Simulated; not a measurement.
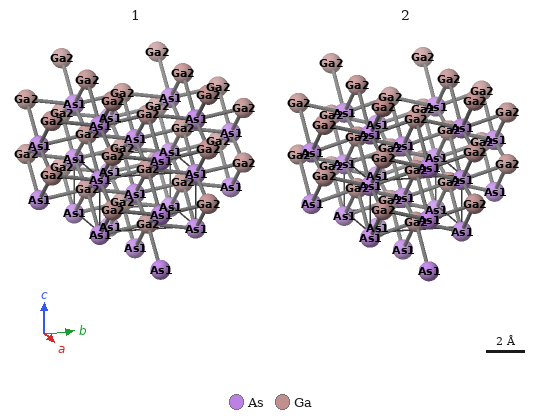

Two geometries of crystalline GaAs (set up in Imm2), drawn at one scale. One is the start of a relaxation, the other its converged end. A ball-and-stick model of the conventional cell (2 times the calculation's cell), repeated 1 × 1 × 2 with one cell outlined, seen slightly off an axis. Lengths and directions refer to the drawn axes.

Level of theory: Kohn-Sham DFT of a periodic cell, PBEsol with D4, built-in PAW. (plane-wave cutoff 420 eV; k-point mesh 10 × 10 × 10; occupations fermi-dirac; smearing width 0.05 eV; no spin polarisation; cell and atoms relaxed; force threshold 0.01 eV/Å; at most 40 steps)

Q: Which one is relaxed?

A: Structure 2 is the relaxed one. The run lets cell and atoms move. The largest moves relative to the cell, 0.14 Å, are those of As1 and Ga2. Ga2 goes along +c. By element the largest moves are Ga 0.14 Å, As 0.14 Å. The volume changes by −8.4 %, with a 4.956 → 5.026 Å (+1.4 %), b 5.263 → 5.027 Å (−4.5 %), c 2.970 → 2.807 Å (−5.5 %). Some distances before and after: As1–Ga2 3.140 → 3.277 Å, As1–Ga2 (another image) 2.688 → 2.610 Å. Among the angles between lasting bonds that change: Ga2–As1–Ga2 134.4° → 148.7°, As1–Ga2–As1 134.4° → 148.7°, Ga2–As1–Ga2 160.8° → 148.9°. The space group (tolerance 0.01 Å) goes from Imm2 (No. 44) to I-4m2 (No. 119). The energy falls by 41.6 meV per atom in 6 accepted moves (7 points after the start). Largest force component: 0.021 eV/Å at the start, 0.001 eV/Å at the end. The pressure goes from −5.99 to 0.00 GPa. At 1 point the geometry stayed and the basis and grid were re-selected for the new cell (energy shift of 0.4 meV per atom at most each time).

Time and hardware: the PBEsol+D4 cell relaxation behind this (2 atoms in its input) took 62 s (wall time) on 2 threads of Intel Xeon Platinum 8488C (Sapphire Rapids), with a peak memory of 0.51 GiB. The command was `dft run input.yaml --threads 2 --pin off --max-ram 5632MiB --backend cpu --events-out ev --progress --plain --runs-dir out`. The host was shared, so the time is rough. The program was a development build.
